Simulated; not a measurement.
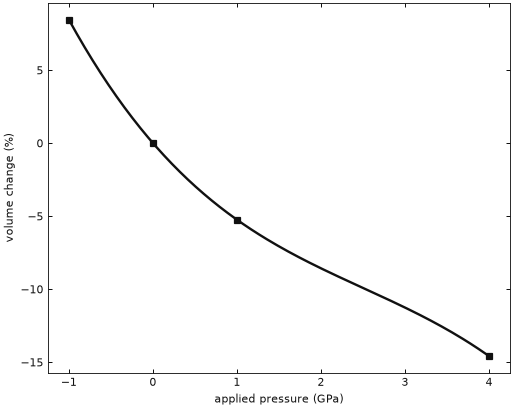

Plotted: volume change against applied pressure for SiO₂, space group C222_1 (No. 20).

Structure:
```
Si O
1.0
     4.89659    0.00000   -0.02199
     0.00000    8.13217    0.00000
    -2.42767    0.00000    4.41343
Si O
4 8
Direct
  0.56673 0.93846 0.32769
  0.43327 0.43846 0.67231
  0.23921 0.06404 0.67265
  0.76079 0.56404 0.32735
  0.87077 0.05323 0.43922
  0.12923 0.55323 0.56078
  0.30203 0.00134 0.00026
  0.56823 0.44919 0.43878
  0.34605 0.25124 0.69201
  0.69797 0.50134 0.99974
  0.43177 0.94919 0.56122
  0.65395 0.75124 0.30799
```

How it was computed, with an electronic-structure code: volume, enthalpy and cell of a crystal along a series of hydrostatic pressures at zero temperature, keeping its symmetry; changes are against the given cell; the k mesh follows the cell and the gap; plane waves with PAW datasets, Γ-centred k mesh. Level: LDA, no spin polarisation.

```
                        setting     value
                    wave cutoff    420 eV
                    occupations  Gaussian
        k mesh at zero pressure     6×4×6
smearing width at zero pressure   0.02 eV
```

From this curve and the settings, what does the calculation give for the band gap, change of a and change of b at the same points?

The band gap stays open and runs from 5.381 eV at applied pressure −1 GPa to 5.782 eV at 4 GPa. The change of a falls from 3.80 % at applied pressure −1 GPa to −7.33 % at 4 GPa. The change of b falls from 3.69 % at applied pressure −1 GPa to −5.01 % at 4 GPa.

| applied pressure (GPa) | band gap (eV) | change of a (%) | change of b (%) |
| --- | --- | --- | --- |
| −1 | 5.381 | 3.80 | 3.69 |
| 0 | 5.554 | 0.00 | 0.00 |
| 1 | 5.636 | −2.48 | −2.01 |
| 4 | 5.782 | −7.33 | −5.01 |

Cost: 4 timed runs behind this (inputs of 12 atoms) took 41 s to 14 min of wall time each, on 2 threads of AMD EPYC 7R43 (Zen 3) or Intel Xeon at 2.5 GHz (Skylake/Cascade Lake). Among them: LDA cell relaxation, 41 s. Launch command: `dft run input.yaml --threads 2 --pin off --max-ram 5120MiB --backend cpu --events-out ev --progress --plain --runs-dir out`. The hosts were shared with other jobs. The program was a development build.
